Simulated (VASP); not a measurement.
## Cu₃Sb: 7 runs along one coordinate

System: Cu₃Sb (Fm-3m, 4 atoms in the cell).
Method: Kohn-Sham DFT of a periodic cell, PBE, VASP PAW PBE potentials, recommended, no spin polarisation (VASP 6.6.1).

The 7 runs differ only in the geometry, by an even scaling of the cell at fixed fractional positions. The structure derives from a Materials Project entry.

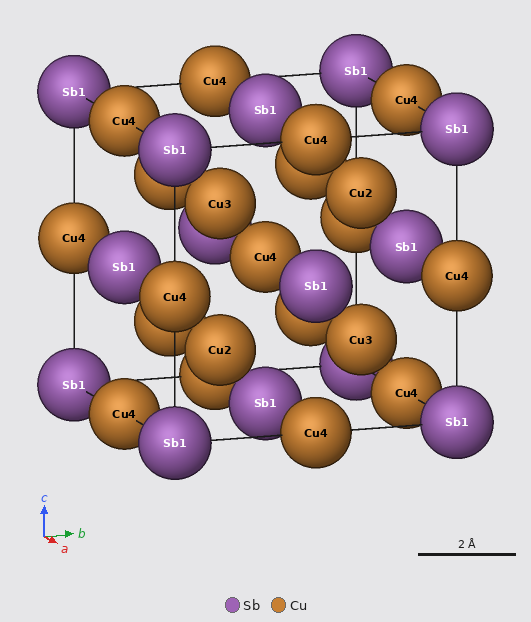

Figure 1. The structure of run 4 (spheres-only view of the cell 4 times as large as that of the calculation, set on its symmetry axes, seen slightly off an axis; atoms are numbered from 1 in the order of the input).

## INCAR of run 4
```
ALGO = Normal
EDIFF = 1E-7
ENCUT = 520
GGA = PE
ISIF = 2
ISMEAR = -1
LASPH = True
LCHARG = False
LREAL = False
LWAVE = False
NBANDS = 27
NELM = 60
PREC = Accurate
SIGMA = 0.05
```

## KPOINTS of run 4
```
k-points
0
Gamma
  7 7 7
```

## POSCAR of run 4
```
Cu3Sb
1.0
    0.0000000000      3.1129520000      3.1129520000
    3.1129520000      0.0000000000      3.1129520000
    3.1129520000      3.1129520000      0.0000000000
Sb Cu
1 3
Direct
    0.0000000000      0.0000000000      0.0000000000
    0.7500000000      0.7500000000      0.7500000000
    0.2500000000      0.2500000000      0.2500000000
    0.5000000000      0.5000000000      0.5000000000
```

Command:
```bash
cat potpaw_PBE.64/Sb/POTCAR potpaw_PBE.64/Cu/POTCAR > POTCAR
mpirun -np 1 vasp_std > vasp.out
```

Lattice vectors (Å) and fractional positions of run 4:
```
   0.000000    3.112952    3.112952
   3.112952    0.000000    3.112952
   3.112952    3.112952    0.000000
Sb  0.000000  0.000000  0.000000
Cu  0.750000  0.750000  0.750000
Cu  0.250000  0.250000  0.250000
Cu  0.500000  0.500000  0.500000
```

Run 2 has the same physical settings and fractional positions; its lattice vectors (Å) are:
```
   0.000000    3.070880    3.070880
   3.070880    0.000000    3.070880
   3.070880    3.070880    0.000000
```

## Results, with one run withheld

```tsv
run	volume per atom (Å³)	free energy per atom, from the lowest run given (meV)	pressure (GPa)
1	14.178	30.28	9.14
2	14.480	?	?
3	14.781	6.14	3.77
4	15.083	1.07	1.54
5	15.385	0.00	−0.47
6	15.686	2.48	−2.23
7	15.988	8.14	−3.82
```

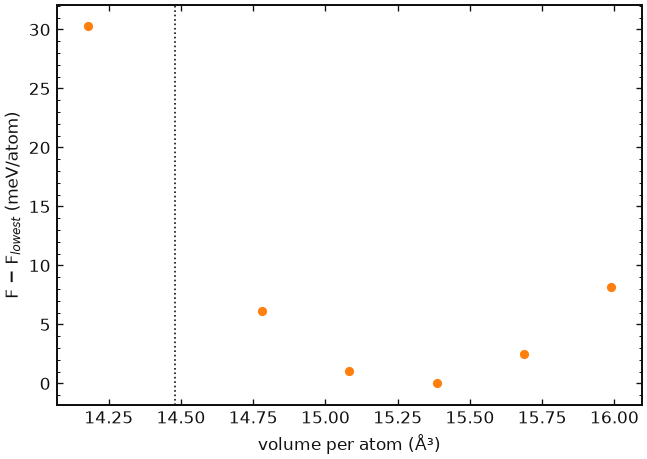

Figure 2. Free energy per atom of the runs given; the dotted line marks run 2.

Estimate the energy of run 2 from the others.

A cubic polynomial in V^(−2/3) (the Birch–Murnaghan form), fitted to the 6 runs given, misses them by under 0.01 meV per atom. With x = V^(−2/3) − 0.16323 Å⁻², it reads F = 0.41136 + 896.63 x + 4.058e+05 x² + 1.1075e+06 x³ (meV per atom). At run 2 it gives 15.67 meV per atom, and the run itself gives 15.70. The slope of the fit gives a pressure −dF/dV of 6.36 GPa there, and the run prints 6.31 GPa. The fit has its minimum at 15.319 Å³ per atom, where V d²F/dV² gives 98.3 GPa: the bulk modulus at this level, since symmetry fixes the shape and the positions.

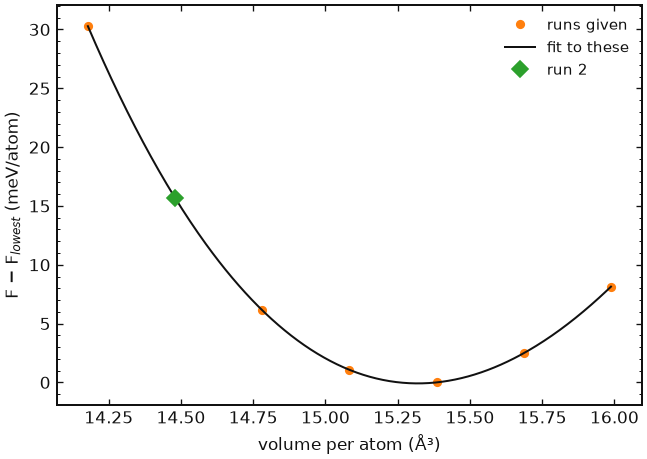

Figure 3. The fit and the withheld run.

## OSZICAR and lines of OUTCAR (run 2)
```
N       E                     dE             d eps       ncg     rms          rms(c)
DAV:   1     0.275591626884E+03    0.27559E+03   -0.16304E+04  1088   0.206E+03
DAV:   2     0.414383379150E+01   -0.27145E+03   -0.26197E+03  1083   0.359E+02
DAV:   3    -0.164965366685E+02   -0.20640E+02   -0.19815E+02  1221   0.135E+02
DAV:   4    -0.170212108779E+02   -0.52467E+00   -0.52249E+00  1550   0.246E+01
DAV:   5    -0.170294229589E+02   -0.82121E-02   -0.82112E-02  1643   0.248E+00    0.133E+01
DAV:   6    -0.163720767928E+02    0.65735E+00   -0.30760E+01  1180   0.124E+02    0.878E+00
DAV:   7    -0.145742402619E+02    0.17978E+01   -0.69109E+00  1330   0.698E+01    0.261E+00
DAV:   8    -0.145810476657E+02   -0.68074E-02   -0.57941E-01  1384   0.182E+01    0.153E+00
DAV:   9    -0.145893294946E+02   -0.82818E-02   -0.16504E-01  1346   0.111E+01    0.116E+00
DAV:  10    -0.145628700000E+02    0.26459E-01   -0.57890E-02  1328   0.643E+00    0.400E-01
DAV:  11    -0.145629620014E+02   -0.92001E-04   -0.37606E-03  1323   0.646E-01    0.347E-01
DAV:  12    -0.145626511392E+02    0.31086E-03   -0.30804E-04  1633   0.562E-01    0.395E-01
DAV:  13    -0.145623084083E+02    0.34273E-03   -0.81739E-04  1270   0.824E-01    0.127E-01
DAV:  14    -0.145623274395E+02   -0.19031E-04   -0.96953E-05  1329   0.115E-01    0.109E-01
DAV:  15    -0.145622457927E+02    0.81647E-04   -0.16461E-04  1371   0.322E-01    0.315E-02
DAV:  16    -0.145622444278E+02    0.13649E-05   -0.29118E-05  1505   0.746E-02    0.225E-02
DAV:  17    -0.145622441234E+02    0.30443E-06   -0.22508E-06  1358   0.283E-02    0.129E-02
DAV:  18    -0.145622433027E+02    0.82070E-06   -0.70618E-07  1295   0.182E-02    0.243E-03
DAV:  19    -0.145622433010E+02    0.16526E-08   -0.98246E-08   696   0.961E-03
   1 F= -.14562243E+02 E0= -.14553424E+02  d E =-.176391E-01
[... from OUTCAR:]
  free energy    TOTEN  =       -14.56224330 eV
  energy without entropy =      -14.54460415  energy(sigma->0) =      -14.55342373
 E-fermi :   9.6754     XC(G=0): -12.0680     alpha+bet :-14.3930
  free  energy   TOTEN  =       -14.5622433010 eV
  energy  without entropy=      -14.5446041528  energy(sigma->0) =      -14.55342373
```

Wall times with 4 atoms in the input: PBE equation of state (6 runs), 39 to 72 s each; PBE single point, 69 s. They ran on one MPI rank of AMD EPYC 7R43 (Zen 3). This isn't a like-for-like benchmark. The hosts were shared with other jobs, which can slow a run.
